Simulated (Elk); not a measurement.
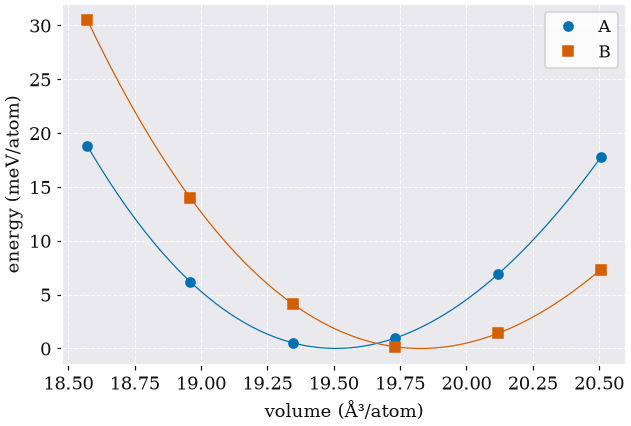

The figure compares two calculations of the energy against volume, each curve from its own zero. The first is for ThSi₂, space group P6/mmm (No. 191).

The cell holds 3 atoms.

Method: all-electron LAPW DFT, no spin polarisation; energies at scaled volumes of the given cell, shape and fractions fixed, counted from the fit's minimum, third-order Birch-Murnaghan fit (Elk 11.2.3 (patched build)). Level: BP86 with D3.

- k mesh: 6×6×5
- occupations: Fermi–Dirac
- smearing width: 0.05 eV
- potentials: APW+lo
- program settings: rgkmax 8

In the second, the level changes from BP86 with D3 to BP86 with D4.

**Which of A and B is the second calculation, and what did the change do?**

A. The equilibrium volume falls from 19.83 to 19.51 Å³/atom (−1.6 %) and the bulk modulus rises from 108 to 122 GPa (+13 %).

For both, limits of the calculation: basis light for moduli; spin-orbit coupling left out, heavy elements; the atomic fractions, and in a volume scan the shape, are frozen while scaling, which makes layered, chain and framework solids too stiff.

V0 and the bulk modulus come from third-order Birch–Murnaghan fits.

The BP86+D3 equation of state behind this (3 atoms in its input) needed 2.3 min (wall time) on 4 threads of Arm Neoverse N1. The host was shared with other jobs.
